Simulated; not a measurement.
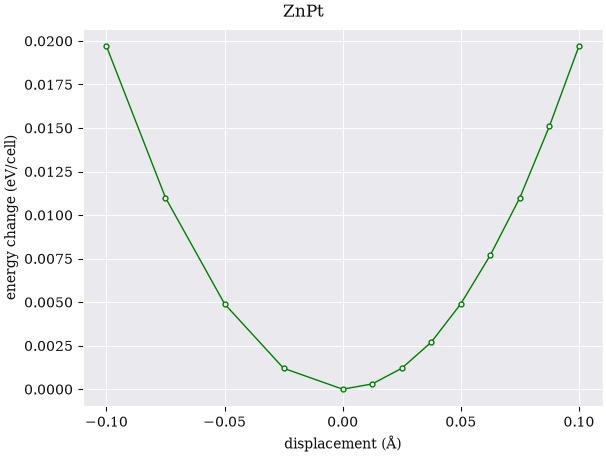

The plot gives the computed energy change against displacement for ZnPt, space group P4/mmm (No. 123).

The given structure:
```
CELL_PARAMETERS angstrom
2.86400 0.00000 0.00000
0.00000 2.86400 0.00000
0.00000 0.00000 3.51000
ATOMIC_POSITIONS crystal
Zn 0.50000 0.50000 0.50000
Pt 0.00000 0.00000 0.00000
```

How it was computed, with an electronic-structure code: all atoms of one element of a crystal moved along a line, all else fixed, by plane-wave density functional theory with PAW datasets, free energies less that of the undisturbed cell; scalar-relativistic. Level: r2SCAN, no spin polarisation.

- wave cutoff: 500 eV
- k mesh: 16×16×14
- occupations: Gaussian
- smearing width: 0.15 eV
- k shift: (0, 0, 0) (mesh steps)
- start: as given
- moved element: Pt
- direction: (0.7071, 0.7071, 0) (Cartesian unit vector)

The points at displacement −0.075, −0.025, 0.05 and 0.1 follow from computed ones by symmetry.

### Where is the energy change lowest, and are there other minima?

The lowest computed point is at displacement 0.0000 Å (0.0000 eV/cell), and no other minimum shows.

### What does the calculation give for the harmonic force constant k (E = k x²/2 near the start)?

3.9 eV/Å².

Keep in mind: reference crystal is not relaxed.

The computed values:

| displacement (Å) | energy change (eV/cell) |
| --- | --- |
| −0.1000 | 0.0197 |
| −0.0750 | 0.0110 |
| −0.0500 | 0.0049 |
| −0.0250 | 0.0012 |
| 0.0000 | 0.0000 |
| 0.0125 | 0.0003 |
| 0.0250 | 0.0012 |
| 0.0375 | 0.0027 |
| 0.0500 | 0.0049 |
| 0.0625 | 0.0077 |
| 0.0750 | 0.0110 |
| 0.0875 | 0.0151 |
| 0.1000 | 0.0197 |

Timing: 9 of the runs behind this (r2SCAN single point; inputs of 2 atoms) needed 36 to 99 s of wall time each (median 76 s), on one thread of Arm Neoverse V1. Launch command: `dft run input.yaml --threads 1 --pin off --max-ram 2560MiB --backend cpu --events-out ev --progress --plain --runs-dir out`. The hosts were shared, and the program was a development build.
